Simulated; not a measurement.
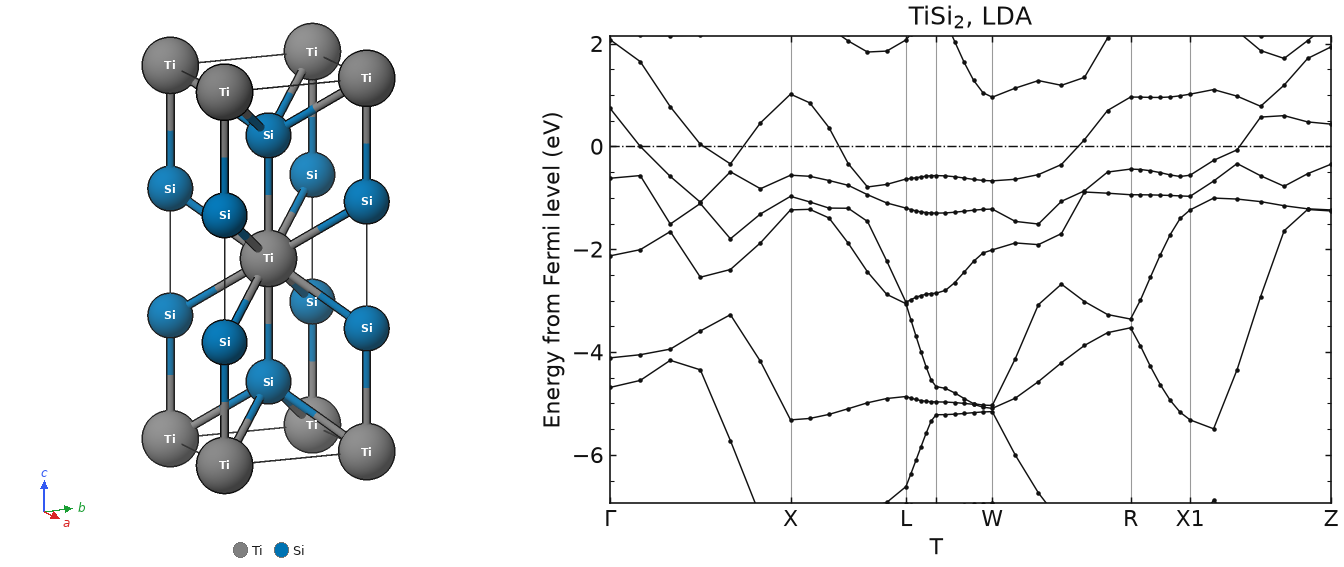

Band structure, beside the structure. Energies are counted from the Fermi level. The path runs straight from each named point to the next. The path has few k points, so lines between them are rough.

System: TiSi₂, space group Immm, 3 atoms in the primitive cell.

```cif
data_structure
_symmetry_space_group_name_H-M 'P 1'
_symmetry_Int_Tables_number 1
_cell_length_a 4.7794
_cell_length_b 4.7794
_cell_length_c 4.7794
_cell_angle_alpha 144.102
_cell_angle_beta 138.017
_cell_angle_gamma 56.400
_cell_volume 42.49
loop_
_atom_site_label
_atom_site_type_symbol
_atom_site_fract_x
_atom_site_fract_y
_atom_site_fract_z
_atom_site_occupancy
Ti1 Ti 0.00000 0.00000 0.00000 1
Si1 Si 0.67008 0.67008 0.00000 1
Si2 Si 0.32992 0.32992 0.00000 1
```

Method: LDA, all-electron LAPW, no spin polarisation, no spin-orbit coupling, 12×12×12 k mesh, Fermi-Dirac smearing of 0.05 eV.

Q: Is there a gap at the Fermi level?

A: A metal: bands cross the Fermi level along this path.

Q: Which levels at W lie nearest to the Fermi level?

A: At W the nearest levels lie 0.67 eV below and 0.96 eV above the Fermi level.

The cell is at −7 GPa in this functional. The cell comes from a database of computed structures, and whether it is the stable form of this composition wasn't checked. Bands are joined in order of energy, so crossings between the computed points show as kinks or gaps. In reduced coordinates of the cell that was run, X is (−0.281, 0.281, 0.281), L is (−0.489, 0.489, 0.072), T is (−0.5, 0.5, 0), W is (−0.75, 0.25, 0.25), R is (−0.5, 0, 0.5), X1 is (−0.719, −0.281, 0.719) and Z is (−0.5, −0.5, 0.5).

Timing: the LDA band structure behind this (3 atoms in its input) needed 22 s on 2 threads of Arm Neoverse V2, with a peak memory of 0.75 GiB. The command was `dft run input.yaml --threads 2 --pin off --max-ram 8192MiB --backend cpu --events-out ev --progress --plain --runs-dir out`. The host was shared, so the time is rough. The program was a development build.
